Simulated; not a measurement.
# Run report: TiAl₃, single-point calculation

The run: single-point calculation of TiAl₃ (Pmm2, 4 atoms in the cell). Method and program: DFT r2SCAN, scalar-relativistic, plane waves, PAW, no spin polarisation.

The structure derives from a Materials Project entry. Figures and captions count atoms from 1; the log counts them from 0 in places.

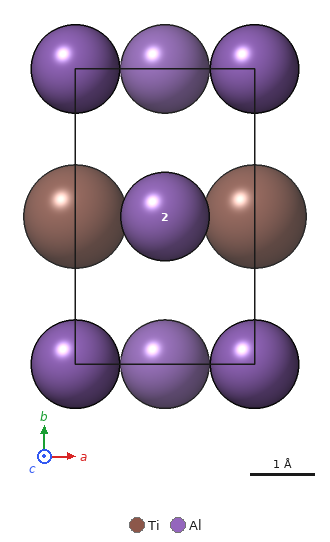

*The structure (spheres-only view of the cell of the calculation, along the c axis; atoms are numbered from 1 in the order of the input). An atom can appear more than once, as a periodic image.*

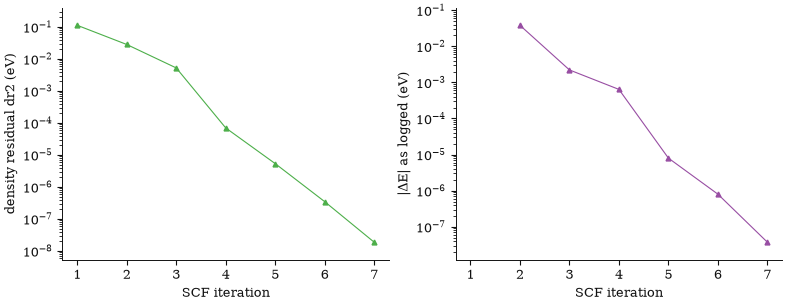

*Convergence of the self-consistent field: density residual dr2 and size of the energy change against the SCF iteration.*

The residual falls at every step.

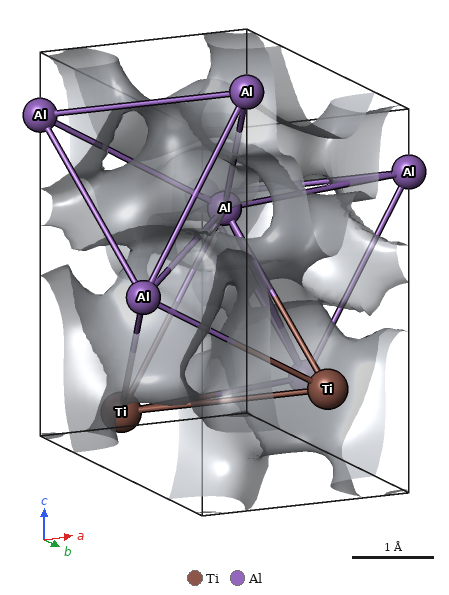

*Isosurface of the ELF at 0.55 (grey), seen at an oblique angle. Core shells and regions of very low density are left out. Sticks mark near contacts. The outline is the cell set on symmetry axes.*

Values along some short contacts: Al–Al (2.81 Å): the ELF peaks at about 0.60 between the atoms. Ti–Al (2.83 Å): the ELF is about 0.40 at the midpoint, which marks metallic bonding. In a PAW calculation such maps are meaningful between the atoms, not at the nuclei.

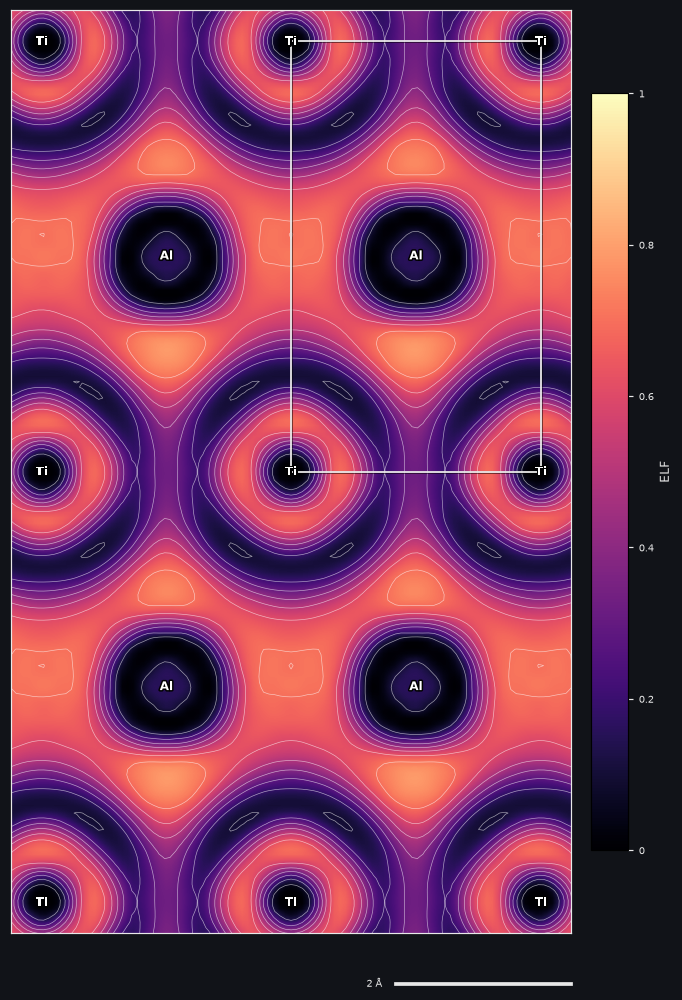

*ELF on the (010) plane of the conventional cell.*

Al–Al (2.84 Å): the ELF peaks at about 0.70 between the atoms. Ti–Al (2.83 Å): the ELF is about 0.40 at the midpoint, which marks nearly free electrons, as in a simple metal. Ti–Ti (2.84 Å): the ELF is about 0.35 at the midpoint; no localised pair between them. Al–Al (2.84 Å): the ELF peaks at about 0.70 between the atoms. The strong features right at Ti lie inside the PAW spheres (semicore, d or f shells) and say nothing about bonding.

These pictures come from the run below.

**Input file**
```yaml
crystal:
  lattice:
    - [2.839677, 0.0, 0.0]
    - [0.0, 4.681264, 0.0]
    - [0.0, 0.0, 4.900742]
  atoms:
    - { symbol: Ti, position: [0.0, 0.5, 0.165916] }
    - { symbol: Al, position: [0.5, 0.5, 0.667271] }
    - { symbol: Al, position: [0.5, 0.0, 0.330912] }
    - { symbol: Al, position: [0.0, 0.0, 0.8359] }
basis:
  ecutwfc: 500
kpoints:
  mp_grid: { grid: [14, 10, 10] }
hamiltonian:
  xc: r2scan
scf:
  occupations: { method: gaussian, width: 0.1 }
output:
  forces: true
  stress: true
  eigenvalues: true
  populations: true
  write_density: true
  write_potential: true
  elf: true
  volumetric_format: npy
```

Run as:
```bash
dft run input.yaml --threads 1 --pin off --max-ram 2560MiB --backend cpu --events-out ev --progress --plain --runs-dir out
```

**What the program printed**
```
Engine: dft, x86_64-unknown-linux-gnu
Pseudopotentials: kind: paw
Pseudopotential: Ti, paw, valence charge 12, recommended cutoff 500 eV (meta_gga), Ti.paw
Pseudopotential: Al, paw, valence charge 3, recommended cutoff 500 eV (meta_gga), Al.paw
Functional definition: r2SCAN
  parameter k0 = 0.174
  parameter k1 = 0.065
  parameter a1 = 4.9479
  exchange = r2scan_x(k0 = k0, k1 = k1, a1 = a1)
  correlation = r2scan_c
Crystal: 4 atoms, lattice volume = 65.147 Å³
Basis set: ecut = 500 eV, 1651 PW (Γ), exchange–correlation on 96×144×144 points (64 copies of the dense FFT grid, shifted against one another)
Bands: 15, of which v1, the nominal top of the filled ones, is band 11 counted from 1 (10 counted from 0)
Symmetry: 4 space group operations
Space group: Pmm2 (ITA 25), of the structure as read, at distance tolerance 4.0e-5 Å
k-points: 288 of 1400 (time reversal used)
Non-local potential: Ti, projectors of the file, l = 0: 3, l = 1: 2, l = 2: 3, l = 3: 1
Non-local potential: Al, projectors of the file, l = 0: 2, l = 1: 2, l = 2: 1
PAW form: soft (Blöchl's): semilocal exchange-correlation on the pseudo side does not see the compensation charge
PAW frozen core: Ti, regenerated for the run's functional (the file was generated under x = pbe(κ = 0.804, μ = 0.2195149727645171), c = pbe(β = 0.06672455060314922))
PAW frozen core: Al, regenerated for the run's functional (the file was generated under x = pbe(κ = 0.804, μ = 0.2195149727645171), c = pbe(β = 0.06672455060314922))
PAW one-centre angular grid: Ti, 590 points (default); XC on 160 Gauss nodes
PAW one-centre angular grid: Al, 302 points (default); XC on 160 Gauss nodes
Initial density: superposition of atomic densities (neutral atoms: chi_scale 0, normalization atom), corrected by the library's trained network
Initial wavefunctions: pseudopotential atomic-orbital guess
Functional: x = r2scan, c = r2scan; τ floored in thin density (d = 2e-4 eV/Å³)
SCF iter   1: F=—  HF=-4126.608883 eV  |F-HF|=—  |Δ(HF+E_count)|=         —  Δρ=1.09e-2  dr2=1.12e-1  dr2_τ=2.39e-2  ethr=1.77e-3  ⟨swp⟩=5.6  Hψ=25432  notcnv=0
preconditioner: auto → Kerker (q_TF=auto, 2.259 Å⁻¹)  [metal: Δε(μ)=0.004 eV  Ē_g=5.719 eV  σ=0.100 eV  W_gap=0.02  n_scr=10 (ndim 8)  ℏωp=16.6 eV  f_vac=0.000  D(μ)=2.56/eV (n_scr^D=20)]
SCF iter   2: F=—  HF=-4126.646897 eV  |F-HF|=—  |Δ(HF+E_count)|=   3.80e-2  Δρ=5.09e-3  dr2=2.82e-2  dr2_τ=2.90e-3  ethr=5.35e-4  ⟨swp⟩=2.9  Hψ=10786  notcnv=0  defer=31
SCF iter   3: F=—  HF=-4126.644688 eV  |F-HF|=—  |Δ(HF+E_count)|=   2.21e-3  Δρ=2.48e-3  dr2=5.22e-3  dr2_τ=8.72e-5  ethr=1.34e-4  ⟨swp⟩=2.0  Hψ=6031  notcnv=0  defer=31
SCF iter   4: F=—  HF=-4126.644049 eV  |F-HF|=—  |Δ(HF+E_count)|=   6.39e-4  Δρ=2.92e-4  dr2=6.96e-5  dr2_τ=5.62e-6  ethr=2.49e-5  ⟨swp⟩=2.5  Hψ=6044  notcnv=0  defer=31
SCF iter   5: F=—  HF=-4126.644041 eV  |F-HF|=—  |Δ(HF+E_count)|=   7.99e-6  Δρ=8.76e-5  dr2=5.34e-6  dr2_τ=3.40e-7  ethr=3.31e-7  ⟨swp⟩=2.3  Hψ=7107  notcnv=0  defer=31
SCF iter   6: F=—  HF=-4126.644040 eV  |F-HF|=—  |Δ(HF+E_count)|=   8.02e-7  Δρ=1.98e-5  dr2=3.46e-7  dr2_τ=1.65e-8  ethr=2.54e-8  ⟨swp⟩=2.4  Hψ=5956  notcnv=0  defer=31
SCF iter   7: F=-4126.644040 eV  HF=-4126.644040 eV  |F-HF|=1.46e-8  |Δ(HF+E_count)|=   3.75e-8  Δρ=4.21e-6  dr2=1.87e-8  dr2_τ=6.81e-10  ethr=4.76e-10  ⟨swp⟩=8.9  Hψ=26756  notcnv=0
SCF 1 converged in 7 iterations: F = -4126.644040 eV  dr2 = 1.87e-8
  greatest PAW one-centre occupation: 1.001 electrons in one spin orbital (limit 2), on the Ti atom at site 0 (counted from 0), in its partial waves of l = 1
SCF converged after 7 iterations
Free energy (F): -4126.644040 eV
Harris-Foulkes:  -4126.644040 eV  (|F-HF|=1.46e-8)
Internal energy: -4126.631157 eV  (E = F + TS)
E sigma→0 (E₀):  -4126.637599 eV
Entropy (-TS):   -0.012884 eV (-3.221 meV/atom)
Fermi energy:    9.362756 eV
--- Per-component energies (eV) ---
  E_band       = -173.121307
  E_kinetic    = 342.702605
  E_local      = -1287.007994  (includes V_loc(G=0)·N_el)
  E_nonlocal   = 37.083967
  E_hartree    = 569.647565
  E_xc         = -203.567264
  E_vxc        = -226.852971  (∫ρ·V_xc dr)
  E_paw        = -2476.636997  (= ΣΔE_a)
  E_vpaw       = -191.100196  (= ΣTr[D̂ρ^β])
  E_aug_tail   = 0.000090  (compensation charges beyond the density's cutoff)
  E_vtau       = 12.763636  (kinetic-family band-sum trace: ∫τ·v_τ [+ j·A + Jᵃ·Aᵃ] dr)
  E_ewald      = -1108.419348
  E_core_change = -0.433781  (= ΣΔE_core)
  E_smearing   = -0.012884  (= −TS)
  E_closure    = 0.000000  (closes the sum)
  Σ components = -4126.644040   (vs F -4126.644040, Δ=0.00e0)
--- Forces (eV/Å), atoms counted from 1 ---
  atom   1  Ti     0.00000000     0.00000000    -0.01757233
  atom   2  Al     0.00000000     0.00000000    -0.01961501
  atom   3  Al     0.00000000     0.00000000     0.04021279
  atom   4  Al     0.00000000     0.00000000    -0.00305697
  max |Σ_I F_I| component: 3.15e-5 eV/Å
--- Stress (GPa, compression-positive) ---
       -3.671998       0.000000       0.000000
        0.000000      -1.590378       0.000000
        0.000000       0.000000      -1.248017
  P = ⅓ Tr σ = -2.1701 GPa (-21.701 kbar)
--- Band table (eV; the first three rows and the last of 288) ---
  k-point 0: bands = ["-49.5473", "-24.8270", "-24.8156", "-24.4275", "-1.4035", "4.0209", "5.2509", "5.5212", "6.5844", "8.5529", "8.9522", "11.9382", "11.9902", "12.2220", "12.2487"]
  k-point 1: bands = ["-49.5473", "-24.8270", "-24.8158", "-24.4275", "-1.3391", "3.5647", "5.4269", "5.5347", "6.9663", "8.5089", "8.9102", "11.8650", "11.9266", "11.9915", "12.1617"]
  k-point 2: bands = ["-49.5473", "-24.8270", "-24.8165", "-24.4275", "-1.1486", "2.7399", "5.5714", "5.7127", "7.7366", "8.3940", "8.7654", "11.4970", "11.8969", "11.9949", "12.0307"]
  k-point 287: bands = ["-49.4909", "-24.8903", "-24.7743", "-24.7604", "5.2758", "5.5169", "5.7111", "5.8803", "6.3010", "6.4447", "8.3621", "9.1558", "10.4938", "11.6233", "11.9656"]
--- Löwdin populations: 4 sites ---
  site symbol       q [e]
     0     Ti     11.4561
     1     Al      3.1727
     2     Al      3.1791
     3     Al      2.9902
  spilling = 0.009615 (of n_electrons = 21.000000)
```

**File populations.tsv**
```
# site	symbol	l	j	q
# orbitals = lowdin
# n_electrons = 21.000000
# spilling = 0.009615
0	Ti	0_3S	-	1.867432
0	Ti	0_4S	-	0.538338
0	Ti	1_3P	-	5.985528
0	Ti	2_3D	-	3.064776
1	Al	0_3S	-	0.903259
1	Al	1_3P	-	2.269469
2	Al	0_3S	-	0.870425
2	Al	1_3P	-	2.308627
3	Al	0_3S	-	0.889681
3	Al	1_3P	-	2.100550
```

**Key numbers**

| quantity | value |
| --- | --- |
| outcome | converged |
| space group (tolerance 0.01 Å) | Pmm2 (25) |
| electrons treated | 21 |
| free energy | −4126.6440 eV |
| Fermi energy | 9.363 eV |
| gap on the k-point mesh | none (metallic) |
| pressure | −2.17 GPa |
| largest force (length of the vector) | 0.040 eV/Å |
| hardware | 1 thread of Intel Xeon @ 2.50GHz (Skylake/Cascade Lake), 189 GiB of memory available, shared host |
| wall time | 2.4 min |
| peak memory | 0.76 GiB |
